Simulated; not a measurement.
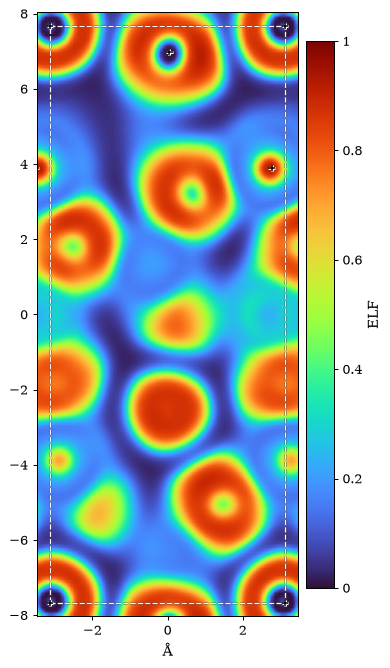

The ELF on a plane through atoms (crosses mark nuclei in the plane).

Level of theory: DFT LDA, scalar-relativistic, plane waves, PAW.

Candidates:
A. TlNi2S2, a = 3.66 Å, b = 3.66 Å, c = 12.46 Å, α = 90.00°, β = 90.00°, γ = 90.00°. Space group I4/mmm; computed without spin polarisation.
B. BaCu2SnS4, a = 6.26 Å, b = 6.26 Å, c = 15.36 Å, α = 90.00°, β = 90.00°, γ = 120.00°. Space group P3₁21; a cell that goes back to a database of computed crystals (as listed there, or changed since), not necessarily the ambient phase; computed without spin polarisation.

**Which system is this?**

Candidate B: BaCu2SnS4 on the (100) plane of the conventional cell, which holds Ba, Cu and S. Ba–S (3.16 Å): the ELF peaks at about 0.90 in the valence shell of S, 0.8 Å from its nucleus, and drops to about 0.10 between the two atoms (a largely ionic contact).

Run times: of two timed runs behind this (LDA cell relaxation; inputs of 5 to 24 atoms), the shorter needed 90 s of wall time and the longer 6.8 min, on 2 to 8 threads of Arm Neoverse V2 or Intel Xeon Platinum 8259CL (Skylake/Cascade Lake). The hosts were shared, and the program was a development build.
